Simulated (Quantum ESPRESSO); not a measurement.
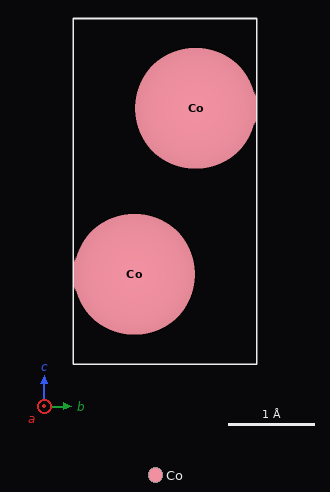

**Figure 1.** The structure as given in the input (spheres-only view of the cell of the calculation, along the a axis). An atom can appear more than once, as a periodic image.

# Co: relaxation of cell and atoms (part 1 of 2)

The run: relaxation of cell and atoms of Co (P-3m1, 2 atoms in the cell). Method and program: Kohn-Sham DFT of a periodic cell, PBEsol, PseudoDojo 0.4.1 SR PBEsol standard, spin-polarised (Quantum ESPRESSO 7.5).

The structure derives from a Materials Project entry.

### Log
```
This program is part of the open-source Quantum ESPRESSO suite
     for quantum simulation of materials; please cite
         "P. Giannozzi et al., J. Phys.:Condens. Matter 21 395502 (2009);
         "P. Giannozzi et al., J. Phys.:Condens. Matter 29 465901 (2017);
         "P. Giannozzi et al., J. Chem. Phys. 152 154105 (2020);
          URL
     in publications or presentations arising from this work. More details at

     Message from routine setup:
     using ibrav=0 with symmetry is DISCOURAGED, use correct ibrav instead

     K-points division:     npool     =       2
     Subspace diagonalization in iterative solution of the eigenvalue problem:
     a serial algorithm will be used

     G-vector sticks info
     --------------------
     sticks:   dense  smooth     PW     G-vecs:    dense   smooth      PW
     Sum         583     583    169                18689    18689    3015

     Using Slab Decomposition

     bravais-lattice index     =            0
     lattice parameter (alat)  =       4.7004  a.u.
     unit-cell volume          =     146.9210 (a.u.)^3
     number of atoms/cell      =            2
     number of atomic types    =            1
     number of electrons       =        34.00
     number of Kohn-Sham states=           28
     kinetic-energy cutoff     =      96.0000  Ry
     charge density cutoff     =     384.0000  Ry
     scf convergence threshold =      4.0E-10
     mixing beta               =       0.3000
     number of iterations used =            8  plain     mixing
     energy convergence thresh.=      1.0E-05
     force convergence thresh. =      4.0E-04
     press convergence thresh. =      3.0E-01
     Exchange-correlation= PBESOL
                           (   1   4  10   8   0   0   0)
     nstep                     =           40

     celldm(1)=   4.700438  celldm(2)=   0.000000  celldm(3)=   0.000000
     celldm(4)=   0.000000  celldm(5)=   0.000000  celldm(6)=   0.000000

     crystal axes: (cart. coord. in units of alat)
               a(1) = (   1.000000   0.000000   0.000000 )
               a(2) = (  -0.500000   0.866025   0.000000 )
               a(3) = (   0.000000   0.000000   1.633572 )

     reciprocal axes: (cart. coord. in units 2 pi/alat)
               b(1) = (  1.000000  0.577350 -0.000000 )
               b(2) = (  0.000000  1.154701  0.000000 )
               b(3) = (  0.000000 -0.000000  0.612155 )

     PseudoPot. # 1 for Co read from file:
     Co.upf
     Pseudo is Norm-conserving + core correction, Zval = 17.0
     Generated using ONCVPSP code by D. R. Hamann
     Using radial grid of 1388 points,  6 beta functions with:
                l(1) =   0
                l(2) =   0
                l(3) =   1
                l(4) =   1
                l(5) =   2
                l(6) =   2

     atomic species   valence    mass     pseudopotential
     Co               17.00    58.93320     Co( 1.00)

     Starting magnetic structure
     atomic species   magnetization
     Co              0.118

     12 Sym. Ops., with inversion, found

   Cartesian axes

     site n.     atom                  positions (alat units)
         1        Co     tau(   1) = (  -0.0000000   0.5773503   1.2090703  )
         2        Co     tau(   2) = (   0.5000000   0.2886751   0.4245016  )

     number of k points=    72  Fermi-Dirac smearing, width (Ry)=  0.0037
                       cart. coord. in units 2pi/alat
        k(    1) = (   0.0000000   0.0000000   0.0000000), wk =   0.0016667
        k(    2) = (   0.0000000   0.0000000   0.1020259), wk =   0.0033333
        k(    3) = (   0.0000000   0.0000000   0.2040518), wk =   0.0033333
        k(    4) = (   0.0000000   0.0000000  -0.3060777), wk =   0.0016667
        k(    5) = (   0.0000000   0.1154701   0.0000000), wk =   0.0100000
        k(    6) = (   0.0000000   0.1154701   0.1020259), wk =   0.0100000
        k(    7) = (   0.0000000   0.1154701   0.2040518), wk =   0.0100000
        k(    8) = (   0.0000000   0.1154701  -0.3060777), wk =   0.0100000
        k(    9) = (   0.0000000   0.2309401   0.0000000), wk =   0.0100000
        k(   10) = (   0.0000000   0.2309401   0.1020259), wk =   0.0100000
        k(   11) = (   0.0000000   0.2309401   0.2040518), wk =   0.0100000
        k(   12) = (   0.0000000   0.2309401  -0.3060777), wk =   0.0100000
        k(   13) = (   0.0000000   0.3464102   0.0000000), wk =   0.0100000
        k(   14) = (   0.0000000   0.3464102   0.1020259), wk =   0.0100000
        k(   15) = (   0.0000000   0.3464102   0.2040518), wk =   0.0100000
        k(   16) = (   0.0000000   0.3464102  -0.3060777), wk =   0.0100000
        k(   17) = (   0.0000000   0.4618802   0.0000000), wk =   0.0100000
        k(   18) = (   0.0000000   0.4618802   0.1020259), wk =   0.0100000
        k(   19) = (   0.0000000   0.4618802   0.2040518), wk =   0.0100000
        k(   20) = (   0.0000000   0.4618802  -0.3060777), wk =   0.0100000
        k(   21) = (   0.0000000  -0.5773503   0.0000000), wk =   0.0050000
        k(   22) = (   0.0000000  -0.5773503   0.1020259), wk =   0.0100000
        k(   23) = (   0.0000000  -0.5773503   0.2040518), wk =   0.0100000
        k(   24) = (   0.0000000  -0.5773503  -0.3060777), wk =   0.0050000
        k(   25) = (   0.1000000   0.1732051   0.0000000), wk =   0.0100000
        k(   26) = (   0.1000000   0.1732051   0.1020259), wk =   0.0200000
        k(   27) = (   0.1000000   0.1732051   0.2040518), wk =   0.0200000
        k(   28) = (   0.1000000   0.1732051  -0.3060777), wk =   0.0100000
        k(   29) = (   0.1000000   0.2886751   0.0000000), wk =   0.0200000
        k(   30) = (   0.1000000   0.2886751   0.1020259), wk =   0.0200000
        k(   31) = (   0.1000000   0.2886751   0.2040518), wk =   0.0200000
        k(   32) = (   0.1000000   0.2886751  -0.3060777), wk =   0.0200000
        k(   33) = (   0.1000000   0.4041452   0.0000000), wk =   0.0200000
        k(   34) = (   0.1000000   0.4041452   0.1020259), wk =   0.0200000
        k(   35) = (   0.1000000   0.4041452   0.2040518), wk =   0.0200000
        k(   36) = (   0.1000000   0.4041452  -0.3060777), wk =   0.0200000
        k(   37) = (   0.1000000   0.5196152   0.0000000), wk =   0.0200000
        k(   38) = (   0.1000000   0.5196152   0.1020259), wk =   0.0200000
        k(   39) = (   0.1000000   0.5196152   0.2040518), wk =   0.0200000
        k(   40) = (   0.1000000   0.5196152  -0.3060777), wk =   0.0200000
        k(   41) = (   0.2000000   0.3464102   0.0000000), wk =   0.0100000
        k(   42) = (   0.2000000   0.3464102   0.1020259), wk =   0.0200000
        k(   43) = (   0.2000000   0.3464102   0.2040518), wk =   0.0200000
        k(   44) = (   0.2000000   0.3464102  -0.3060777), wk =   0.0100000
        k(   45) = (   0.2000000   0.4618802   0.0000000), wk =   0.0200000
        k(   46) = (   0.2000000   0.4618802   0.1020259), wk =   0.0200000
        k(   47) = (   0.2000000   0.4618802   0.2040518), wk =   0.0200000
        k(   48) = (   0.2000000   0.4618802  -0.3060777), wk =   0.0200000
        k(   49) = (   0.2000000   0.5773503   0.0000000), wk =   0.0100000
        k(   50) = (   0.2000000   0.5773503   0.1020259), wk =   0.0200000
        k(   51) = (   0.2000000   0.5773503   0.2040518), wk =   0.0200000
        k(   52) = (   0.2000000   0.5773503  -0.3060777), wk =   0.0100000
        k(   53) = (   0.3000000   0.5196152   0.0000000), wk =   0.0100000
        k(   54) = (   0.3000000   0.5196152   0.1020259), wk =   0.0200000
        k(   55) = (   0.3000000   0.5196152   0.2040518), wk =   0.0200000
        k(   56) = (   0.3000000   0.5196152  -0.3060777), wk =   0.0100000
        k(   57) = (   0.0000000   0.1154701  -0.1020259), wk =   0.0100000
        k(   58) = (   0.0000000   0.1154701  -0.2040518), wk =   0.0100000
        k(   59) = (   0.0000000   0.2309401  -0.1020259), wk =   0.0100000
        k(   60) = (   0.0000000   0.2309401  -0.2040518), wk =   0.0100000
        k(   61) = (   0.0000000   0.3464102  -0.1020259), wk =   0.0100000
        k(   62) = (   0.0000000   0.3464102  -0.2040518), wk =   0.0100000
        k(   63) = (   0.0000000   0.4618802  -0.1020259), wk =   0.0100000
        k(   64) = (   0.0000000   0.4618802  -0.2040518), wk =   0.0100000
        k(   65) = (  -0.1000000   0.2886751  -0.1020259), wk =   0.0200000
        k(   66) = (  -0.1000000   0.2886751  -0.2040518), wk =   0.0200000
        k(   67) = (  -0.1000000   0.4041452  -0.1020259), wk =   0.0200000
        k(   68) = (  -0.1000000   0.4041452  -0.2040518), wk =   0.0200000
        k(   69) = (  -0.1000000   0.5196152  -0.1020259), wk =   0.0200000
        k(   70) = (  -0.1000000   0.5196152  -0.2040518), wk =   0.0200000
        k(   71) = (  -0.2000000   0.4618802  -0.1020259), wk =   0.0200000
        k(   72) = (  -0.2000000   0.4618802  -0.2040518), wk =   0.0200000

     Dense  grid:    18689 G-vectors     FFT dimensions: (  30,  30,  48)

     Generating pointlists ...
     new r_m :   0.4018 (alat units)  1.8887 (a.u.) for type    1

     Initial potential from superposition of free atoms

     starting charge      33.9995, renormalised to      34.0000
     Starting wfcs are   20 randomized atomic wfcs +    8 random wfcs

     Self-consistent Calculation

     iteration #  1     ecut=    96.00 Ry     beta= 0.30
     Davidson diagonalization with overlap
     ethr =  1.00E-02,  avg # of iterations =  4.4

     Threshold (ethr) on eigenvalues was too large:
     Diagonalizing with lowered threshold

     Davidson diagonalization with overlap
     ethr =  1.23E-04,  avg # of iterations =  2.1

     total energy              =    -611.29932815 Ry
     estimated scf accuracy    <       0.04256486 Ry

     total magnetization       =     3.31 Bohr mag/cell
     absolute magnetization    =     3.39 Bohr mag/cell

     iteration #  2     ecut=    96.00 Ry     beta= 0.30
     Davidson diagonalization with overlap
     ethr =  1.25E-04,  avg # of iterations =  1.1

     total energy              =    -611.30675179 Ry
     estimated scf accuracy    <       0.01216113 Ry

     total magnetization       =     3.31 Bohr mag/cell
     absolute magnetization    =     3.42 Bohr mag/cell

     iteration #  3     ecut=    96.00 Ry     beta= 0.30
     Davidson diagonalization with overlap
     ethr =  3.58E-05,  avg # of iterations =  1.1

     total energy              =    -611.31014513 Ry
     estimated scf accuracy    <       0.00482003 Ry

     total magnetization       =     3.31 Bohr mag/cell
     absolute magnetization    =     3.47 Bohr mag/cell

     iteration #  4     ecut=    96.00 Ry     beta= 0.30
     Davidson diagonalization with overlap
     ethr =  1.42E-05,  avg # of iterations =  1.1

     total energy              =    -611.31087932 Ry
     estimated scf accuracy    <       0.00019628 Ry

     total magnetization       =     3.31 Bohr mag/cell
     absolute magnetization    =     3.55 Bohr mag/cell

     iteration #  5     ecut=    96.00 Ry     beta= 0.30
     Davidson diagonalization with overlap
     ethr =  5.77E-07,  avg # of iterations =  2.2

     total energy              =    -611.31100020 Ry
     estimated scf accuracy    <       0.00008377 Ry

     total magnetization       =     3.31 Bohr mag/cell
     absolute magnetization    =     3.58 Bohr mag/cell

     iteration #  6     ecut=    96.00 Ry     beta= 0.30
     Davidson diagonalization with overlap
     ethr =  2.46E-07,  avg # of iterations =  2.0

     total energy              =    -611.31107551 Ry
     estimated scf accuracy    <       0.00000461 Ry

     total magnetization       =     3.32 Bohr mag/cell
     absolute magnetization    =     3.62 Bohr mag/cell

     iteration #  7     ecut=    96.00 Ry     beta= 0.30
     Davidson diagonalization with overlap
     ethr =  1.35E-08,  avg # of iterations =  1.1

     total energy              =    -611.31107588 Ry
     estimated scf accuracy    <       0.00000047 Ry

     total magnetization       =     3.32 Bohr mag/cell
     absolute magnetization    =     3.62 Bohr mag/cell

     iteration #  8     ecut=    96.00 Ry     beta= 0.30
     Davidson diagonalization with overlap
     ethr =  1.37E-09,  avg # of iterations =  1.9

     total energy              =    -611.31107618 Ry
     estimated scf accuracy    <       0.00000003 Ry

     total magnetization       =     3.32 Bohr mag/cell
     absolute magnetization    =     3.63 Bohr mag/cell

     iteration #  9     ecut=    96.00 Ry     beta= 0.30
     Davidson diagonalization with overlap
     ethr =  8.43E-11,  avg # of iterations =  2.0
```

The PBEsol cell relaxation behind this (2 atoms in its input) took 7.7 min of wall time on 2 MPI ranks of Arm Neoverse V1. Command: `OMP_NUM_THREADS=1 mpirun -n 2 pw.x -nk 2 -in pw.in > pw.out`. The host was shared, so the time is rough.
